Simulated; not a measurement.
Run report: AlAs, geometry relaxation (part 2 of 2)

AlAs (F-43m, 2 atoms in the cell); DFT, PBE, plane waves, PAW, no spin polarisation; cutoff 420 eV, 8×8×8 k-mesh, Fermi–Dirac smearing of 0.02 eV. The structure derives from an entry of the Crystallography Open Database.

Geometry of the input (Å; fractional positions):
```
0.0000  2.8304  2.8304
2.8304  0.0000  2.8304
2.8304  2.8304  0.0000
Al 0.0000  0.0000  0.0000
As 0.2500  0.2500  0.2500
```

```
basis re-selected at this cell: Δ(F+E_penalty+E_count) = -3.343e-4 eV, ΔP = +0.010 GPa vs the last step (what re-selecting the basis moved, of the pressure what is left beyond the Pulay correction that the steps carried, after the strain that the cell walked since its last selection, with what the two solves' SCF thresholds leave and, on support functions, any second-order correction that the steps lacked; it is no measure of the basis error at this ecutwfc). The dense FFT grid was sized anew with the basis: this SCF ran on 30×30×30 points, the steps before it on 27×27×27, so part of this shift can come from that change (see relax.cell in the input reference). This SCF's stress stands 2.87e-2 GPa from its target on what of the cell is left free (relax.cell.stress_tol is 5.00e-2 GPa) and its largest allowed force component is 3.14e-17 eV/Å (relax.f_tol is 5.00e-3 eV/Å): within both
SCF converged after 5 iterations
Free energy (F): -5394.614444 eV
Harris-Foulkes:  -5394.614444 eV  (|F-HF|=2.00e-11)
Internal energy: -5394.614444 eV  (E = F + TS)
E sigma→0 (E₀):  -5394.614444 eV
Fermi energy:    6.739697 eV
--- Per-component energies (eV) ---
  E_band       = -272.491904
  E_kinetic    = 125.795553
  E_local      = -2140.708325  (includes V_loc(G=0)·N_el)
  E_nonlocal   = -660.042623
  E_hartree    = 1141.378258
  E_xc         = -118.644977
  E_vxc        = -107.843186  (∫ρ·V_xc dr)
  E_paw        = -2303.044593  (= ΣΔE_a)
  E_vpaw       = 227.550045  (= ΣTr[D̂ρ^β])
  E_aug_tail   = 0.000007  (compensation charges beyond the density's cutoff)
  E_ewald      = -1439.347743
  E_smearing   = -0.000000  (= −TS)
  E_closure    = 0.000000  (closes the sum)
  Σ components = -5394.614444   (vs F -5394.614444, Δ=0.00e0)
--- Forces (eV/Å), atoms counted from 1 ---
  atom   1  Al     0.00000000     0.00000000    -0.00000000
  atom   2  As    -0.00000000    -0.00000000     0.00000000
  max |Σ_I F_I| component: 5.75e-17 eV/Å
--- Stress (GPa, compression-positive) ---
        0.028682      -0.000000      -0.000000
       -0.000000       0.028682       0.000000
       -0.000000       0.000000       0.028682
  P = ⅓ Tr σ = 0.0287 GPa (0.287 kbar)
--- Band table (eV; the first three rows and the last of 29) ---
  k-point 0: bands = ["-28.3827", "-28.3827", "-28.3827", "-28.3734", "-28.3734", "-5.6825", "5.9880", "5.9880", "5.9880", "7.7663", "10.2301", "10.2301", "10.2301"]
  k-point 1: bands = ["-28.3827", "-28.3826", "-28.3826", "-28.3733", "-28.3733", "-5.5368", "4.5657", "5.8334", "5.8334", "8.5700", "10.5024", "10.5024", "10.5820"]
  k-point 2: bands = ["-28.3826", "-28.3823", "-28.3823", "-28.3733", "-28.3733", "-5.1341", "2.6698", "5.5268", "5.5268", "8.4614", "10.8458", "10.8458", "12.2372"]
  k-point 28: bands = ["-28.3825", "-28.3821", "-28.3811", "-28.3735", "-28.3729", "-3.8035", "1.0041", "2.9509", "3.2896", "10.3044", "11.4542", "11.5733", "12.0142"]
--- Relaxed structure (3 steps of the walk, 3 accepted, 1 SCFs on fresh bases) ---
  F+E_penalty+E_count = -5394.61444365 eV   max|allowed force component| = 3.137e-17 eV/Å   (the final SCF, on the basis selected at the relaxed cell)
  cell:  # Å, volume = 46.9744 Å³
    - [-5.60490923618515e-34, 2.8638066095785835, 2.8638066095785835]
    - [2.8638066095785835, 2.904362058750486e-33, 2.8638066095785835]
    - [2.8638066095785835, 2.8638066095785835, 2.7769777579280963e-33]
  atoms:
    - { symbol: Al, position: [-5.935282951692861e-34, 5.169782956131937e-34, 5.320402168221471e-34] }
    - { symbol: As, position: [0.25, 0.25, 0.25] }
```

### File rho_z.tsv
```
# z_ang	rho[e/angstrom^3]
# format = dft-planar-average/11
# lattice	-0.000000000	2.863806610	2.863806610
# lattice	2.863806610	0.000000000	2.863806610
# lattice	2.863806610	2.863806610	0.000000000
# sites	2
# site	13	0.000000000	-0.000000000	-0.000000000
# site	33	1.431903305	1.431903305	1.431903305
0.000000	2.116566e-1
0.135001	2.583290e-1
0.270002	3.309638e-1
0.405003	4.511003e-1
0.540005	6.375954e-1
0.675006	8.820404e-1
0.810007	1.127324e0
0.945008	1.280672e0
1.080009	1.268933e0
1.215010	1.093490e0
1.350011	8.299844e-1
1.485013	5.730153e-1
1.620014	3.806118e-1
1.755015	2.609685e-1
1.890016	1.939532e-1
2.025017	1.561749e-1
2.160018	1.322997e-1
2.295019	1.152401e-1
2.430020	1.027436e-1
2.565022	9.420613e-2
2.700023	8.909778e-2
2.835024	8.683693e-2
2.970025	8.695573e-2
3.105026	8.916429e-2
3.240027	9.357171e-2
3.375028	1.008527e-1
3.510030	1.120703e-1
3.645031	1.282838e-1
3.780032	1.500530e-1
3.915033	1.774393e-1
```

### File v_z.tsv
```
# z_ang	v_es[eV]	v_tot[eV]
# format = dft-planar-average/11
# xc	pbe
# density_cutoff_ev	1680
# datasets	Al=:simpson_from_first_knot:soft	As=:simpson_from_first_knot:soft
# lattice	-0.000000000	2.863806610	2.863806610
# lattice	2.863806610	0.000000000	2.863806610
# lattice	2.863806610	2.863806610	0.000000000
# sites	2
# site	13	0.000000000	-0.000000000	-0.000000000
# site	33	1.431903305	1.431903305	1.431903305
0.000000	2.073112e0	-8.133300e0
0.135001	1.364244e0	-9.182280e0
0.270002	9.088314e-1	-9.887853e0
0.405003	8.233224e-1	-1.013474e1
0.540005	1.122170e0	-9.889568e0
0.675006	1.748238e0	-9.222736e0
0.810007	2.582651e0	-8.309013e0
0.945008	3.448152e0	-7.334667e0
1.080009	4.155978e0	-6.457417e0
1.215010	4.598080e0	-5.759106e0
1.350011	4.812592e0	-5.188242e0
1.485013	4.953064e0	-4.609373e0
1.620014	5.193002e0	-3.879905e0
1.755015	5.659694e0	-2.916728e0
1.890016	6.387614e0	-1.731313e0
2.025017	7.271914e0	-4.334797e-1
2.160018	8.091760e0	7.461216e-1
2.295019	8.640104e0	1.581442e0
2.430020	8.867024e0	2.024571e0
2.565022	8.847370e0	2.133208e0
2.700023	8.621978e0	1.948272e0
2.835024	8.181816e0	1.476507e0
2.970025	7.519849e0	6.997493e-1
3.105026	6.690350e0	-2.952650e-1
3.240027	5.822048e0	-1.383466e0
3.375028	5.049395e0	-2.536428e0
3.510030	4.431711e0	-3.695411e0
3.645031	3.937236e0	-4.772439e0
3.780032	3.451134e0	-5.816632e0
3.915033	2.828494e0	-6.947303e0
```

### Trajectory as extended XYZ (Å, eV, eV/Å), 4 frames, from step=1 to step=4
```
2
Lattice="0.0000 2.8304 2.8304 2.8304 0.0000 2.8304 2.8304 2.8304 0.0000" Properties=species:S:1:pos:R:3:forces:R:3 step=1 energy=-5394.60159 pressure_GPa=2.59
Al    0.0000    0.0000    0.0000    0.0000   0.0000   0.0000
As    1.4152    1.4152    1.4152    0.0000   0.0000   0.0000
2
Lattice="0.0000 2.8594 2.8594 2.8594 0.0000 2.8594 2.8594 2.8594 0.0000" Properties=species:S:1:pos:R:3:forces:R:3 step=2 energy=-5394.61391 pressure_GPa=0.33
Al    0.0000    0.0000    0.0000    0.0000   0.0000   0.0000
As    1.4297    1.4297    1.4297    0.0000   0.0000   0.0000
2
Lattice="0.0000 2.8638 2.8638 2.8638 0.0000 2.8638 2.8638 2.8638 0.0000" Properties=species:S:1:pos:R:3:forces:R:3 step=3 energy=-5394.61411 pressure_GPa=0.02
Al    0.0000    0.0000    0.0000    0.0000   0.0000   0.0000
As    1.4319    1.4319    1.4319    0.0000   0.0000   0.0000
2
Lattice="0.0000 2.8638 2.8638 2.8638 0.0000 2.8638 2.8638 2.8638 0.0000" Properties=species:S:1:pos:R:3:forces:R:3 step=4 energy=-5394.61444 pressure_GPa=0.03
Al    0.0000    0.0000    0.0000    0.0000   0.0000   0.0000
As    1.4319    1.4319    1.4319    0.0000   0.0000   0.0000
```

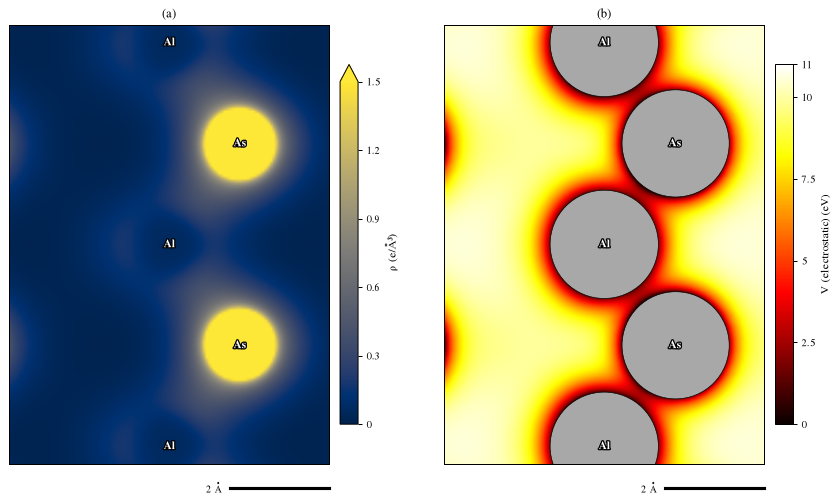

**Figure 1.** (a) valence pseudo-density; (b) electrostatic potential (local pseudopotential plus Hartree) felt by an electron on the (101) plane of the conventional cell. Grey discs, where drawn, cover atomic cores. The section cuts through Al and As sites. Al–As (2.48 Å): ρ at the midpoint is about 0.46 e/Å³. Away from the nuclei the density in this plane falls to 0.02 e/Å³ at its lowest. Outside the cores the potential energy rises away from the atoms and is highest about 2.5 Å from the nearest atoms; outside the discs it spans about 10 eV, and its zero is arbitrary. The plotted fields are those of the smooth pseudo-waves, so they aren't physical inside the PAW spheres.

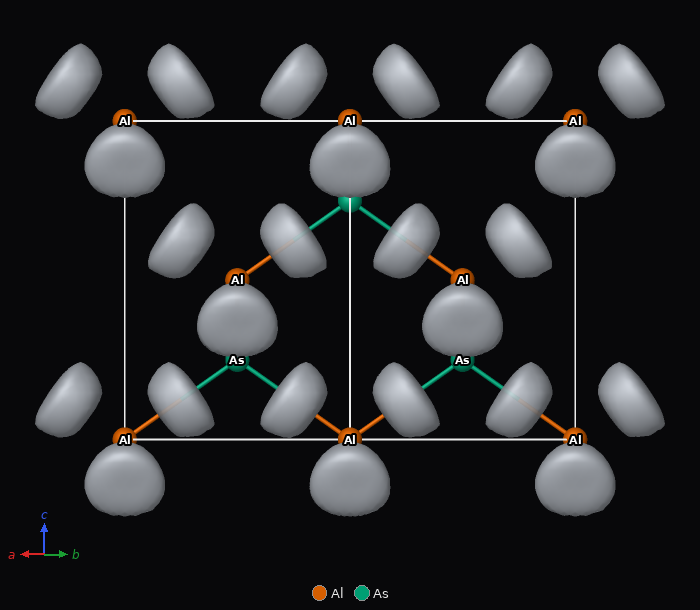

**Figure 2.** Isosurface of the ELF at 0.75 (grey), seen along [110]. Core shells and regions of very low density are left out. Sticks mark near contacts. The outline is the cell set on symmetry axes. The ELF exceeds this value in 16 regions between bonded Al–As atoms (shared pairs), counted in one cell of 8 atoms. Along the contacts the grid gives the following. Al–As (2.48 Å): the ELF peaks at about 0.90 between the atoms (a covalent bond).

### Results in brief

| quantity | value |
| --- | --- |
| outcome | converged |
| space group (tolerance 0.01 Å) | F-43m (216) |
| electrons treated | 18 |
| free energy | −5394.6144 eV |
| Fermi energy | 6.740 eV |
| gap on the k-point mesh | 1.50 eV |
| pressure | 0.03 GPa |
| final volume | 46.97 Å³ |
| largest force (length of the vector) at the end | under 0.001 eV/Å |
| final cell | a = 4.050 Å, b = 4.050 Å, c = 4.050 Å, α = 60.00°, β = 60.00°, γ = 60.00° |
| hardware | 2 threads of an x86-64 CPU, shared host |
| wall time | 4.6 s (CPU time 8.2 s) |
| peak memory | 0.47 GiB |
